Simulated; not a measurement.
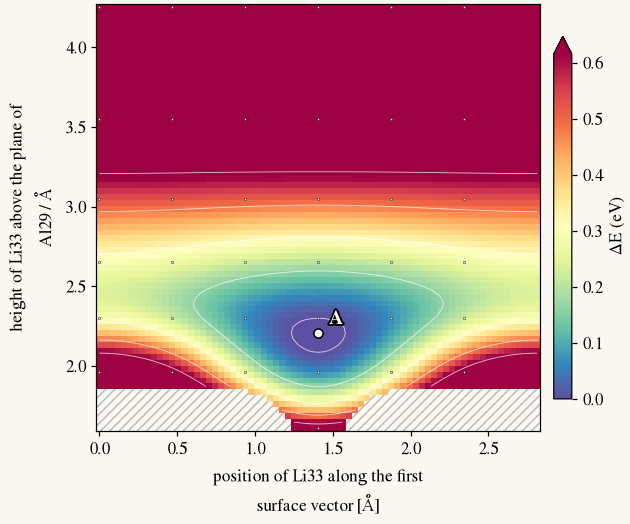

Li on an Al(001) slab cut from the P6_3/mmc phase, its upper half relaxed before the scan (32 atoms of substrate and one adsorbate in a 2 × 2 cell). Li is moved along a line over the surface and along the normal, above a rigid substrate. First axis: position of Li33 along the first surface vector, from above Al29. Second axis: height of Li33 above the plane of Al29. The scan uses a 6 × 7 grid; 25 points were computed and 12 follow by symmetry. At 5 points there is no value (left out of the scan, as a rule where atoms come close). Points are written as (first, second). Energies: eV, counted from the lowest grid point. Method: DFT LDA, scalar-relativistic, plane waves, PAW. Settings: cutoff 420 eV, k-mesh 6×6×1, gaussian smearing 0.1 eV, spin-polarised.

Drawn: a smooth colour map with a few white contour lines, dots at the grid points, one colour for all values above the top of the scale, hatched blanks where no value was computed, the point A. Between grid points the surface is interpolated.

What is the easiest way out of the well at A, and how high is the barrier?

The easiest path leads from the well at about (1.41 Å, 2.20 Å) to its copy one period on. Its highest point lies about 0.25 eV above the bottom of the first well on the interpolated surface, at about (0.00 Å, 2.45 Å). This is the barrier on the constrained surface; relaxing the other coordinates would change it.

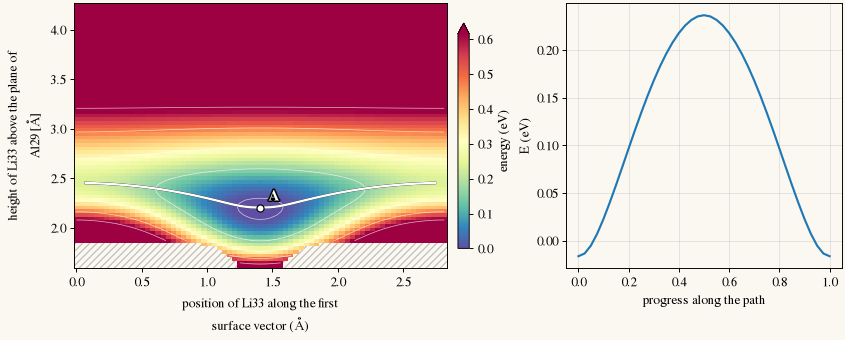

Drawn: a smooth colour map with a few white contour lines, a line along the lowest path, one colour for all values above the top of the scale, hatched blanks where no value was computed, the energy along the path at the right. Between grid points the surface is interpolated.

PAW datasets: the set soft_1.

Run time: the run behind this (33 atoms in its input) took 67 min (wall time) on 2 threads of Intel Xeon 6975P-C (Granite Rapids). Launch command: `dft run input.yaml --threads 2 --pin off --max-ram 6144MiB --backend cpu --events-out ev --progress --plain --runs-dir out`. The host was shared with other jobs. The program was a development build.
